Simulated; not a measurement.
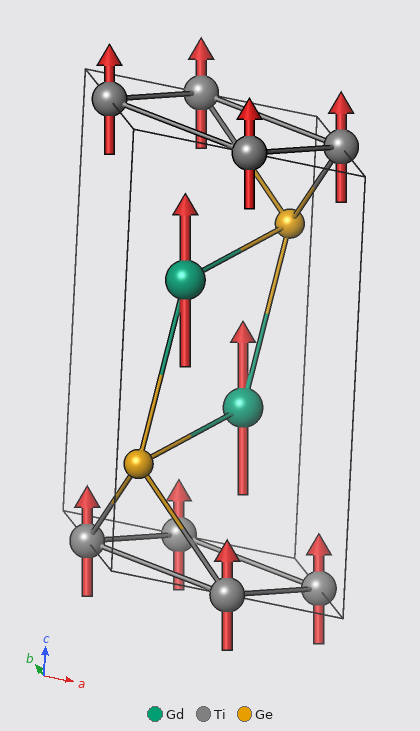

An orthographic ball-and-stick view of the structure, slightly off an axis. Lines trace the edges of the cell (the run's own, in a reduced setting). Arrows are the site magnetic moments above 0.25 μB; longer means larger, and red and blue are up and down (without spin-orbit coupling the axis itself is arbitrary).

This is the state reached for GdTiGe. Results below were computed with an electronic-structure code, DFT PBE+U, scalar-relativistic, plane waves, PAW; the settings were cutoff 420 eV, k-points about 0.27 Å⁻¹ apart, Gaussian smearing of 0.05 eV, U_eff = 6.00 eV on Gd f, collinear spins.

> How are the moments ordered?

Ferromagnetic (within this cell). Site moments: 2 Gd +7.3 μB and 2 Ti +0.8 μB. The net spin moment of the whole cell is 17.7 μB, including what lies between the atoms and on sites without an arrow.

Its origin is a structure as deposited in the Crystallography Open Database. The cell was then strained or its atoms displaced on purpose. A calculation with the program used it as input.

The PBE+U single point behind this (6 atoms in its input) needed 2.4 min of wall time on 4 threads of Arm Neoverse V1, with a peak memory of 2.4 GiB. Command: `dft run input.yaml --threads 4 --pin off --max-ram 8192MiB --backend cpu --events-out ev --progress --plain --runs-dir out`. The host was shared, and the program was a development build.
